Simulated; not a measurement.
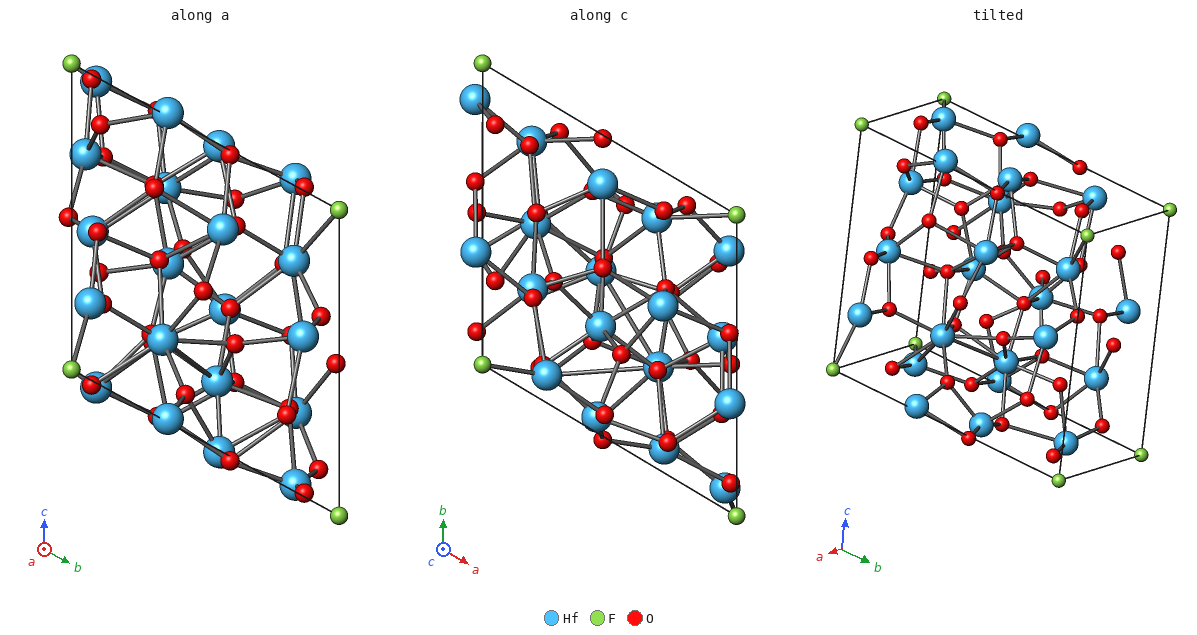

A ball-and-stick picture of a crystal structure, seen along the a axis, along the c axis and slightly off an axis. The simulation cell is drawn as a box. Cell: a = 8.930 Å, b = 8.930 Å, c = 8.930 Å, α = 107.28°, β = 110.33°, γ = 110.82°.

What can be read from this drawing?

It has the composition Hf16O31F. All rotations and mirrors are lost; the group is P1. One cell contains 16 Hf, 31 O, 1 F, 48 atoms in all.

Source of the structure: a structure listed in the Materials Project, repeated into a supercell with a point defect put in. The atoms were relaxed in a fixed cell with DFT PBE, scalar-relativistic, plane waves, PAW.

Run time: the PBE relaxation behind this (48 atoms in its input) took 18 min (wall time) on 4 threads of AMD EPYC 7R43 (Zen 3), with a peak memory of 3.9 GiB. The host was shared, and the program was a development build.
